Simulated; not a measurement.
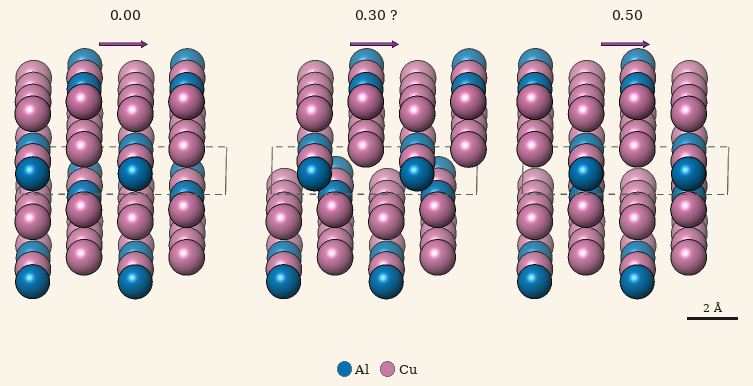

Energy scan for crystalline AlCu$_{3}$ (Pmmn), in which the crystal above a cut along the (0 0 1) plane of the conventional cell (between a plane of Al/Cu below and one of Al/Cu above, 1.47 Å apart) is slid rigidly by fractions of an in-plane lattice vector 4.18 Å long (a generalised stacking fault). One cut stands in each cell, which starts 8.9 Å high; nothing is relaxed, and the dashed outline marks the cut, the arrow on top the direction of slip. A spheres-only model of the layers on both sides of the cut, seen from the side, nearly along the cut plane.

Theory: DFT PBEsol, scalar-relativistic, plane waves, PAW. (plane-wave cutoff 420 eV; k-point mesh 9 × 8 × 5; occupations gaussian; smearing width 0.15 eV; no spin polarisation). Energies (free energies at the smearing named) are counted from the relaxed crystal.

| slip (fraction of the lattice vector) | γ (mJ/m²) |
| --- | --- |
| 0.00 | 0 |
| 0.10 | 379 |
| 0.20 | 1979 |
| 0.30 | ? |
| 0.40 | 10466 |
| 0.50 | 12964 |

Estimate the missing energy from the other rows, and compare with the calculation.

A straight line between the two neighbours gives 6222 mJ/m². A cubic through the four nearest rows (0.10, 0.20, 0.40, 0.50) gives, with Lagrange weights, (−0.1667)(379) + (0.6667)(1979) + (0.6667)(10466) + (−0.1667)(12964) = 6073 mJ/m². The calculation gives 5599 mJ/m², so the cubic is 474 mJ/m² too high and the straight line 623 mJ/m² too high, as the curve bends upwards here.

The whole profile:

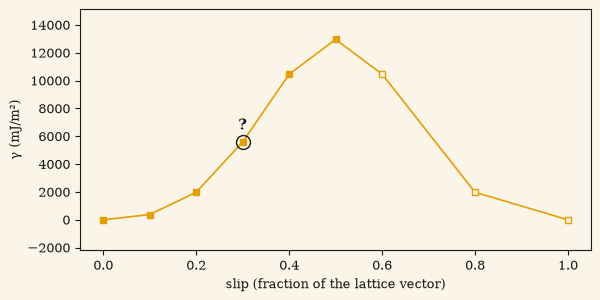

Time and hardware: 6 of the runs behind this (PBEsol single point; inputs of 16 atoms) took 1.8 to 2.4 min of wall time each (median 2.2 min), on 2 threads of Arm Neoverse V1. Launch command: `dft run input.yaml --threads 2 --pin off --max-ram 5120MiB --backend cpu --events-out ev --progress --plain --runs-dir out`. The hosts were shared, and the program was a development build.
